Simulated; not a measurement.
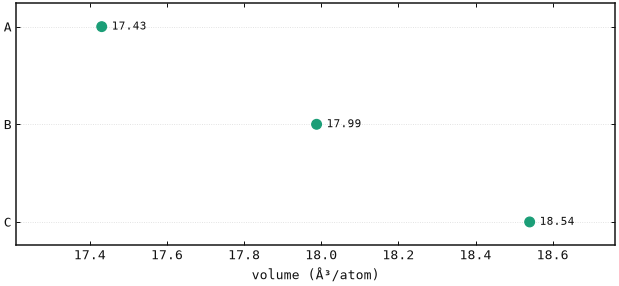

The plot gives the computed volume by functional for HfPt, space group Pm-3m (No. 221). The labels are replaced by letters. In alphabetical order the cases are: LDA; PBE; PBE+D3(BJ).

The cell holds 2 atoms.

Calculation: volume and cell lengths of one structure relaxed by several density functionals; plane waves with PAW datasets, Γ-centred k mesh. All runs: no spin polarisation.

occupations Gaussian; smearing width 0.1 eV.

The space group named is that of the starting cell.

Which letter stands for which functional?

A: LDA (17.4 Å³/atom); B: PBE+D3(BJ) (18.0 Å³/atom); C: PBE (18.5 Å³/atom).

Timing: 3 of the runs behind this (inputs of 2 atoms) took 9.7 to 22 s of wall time each, on 1 to 2 threads of Arm Neoverse V1 (where recorded). Some hosts were shared with other jobs. The program was a development build.
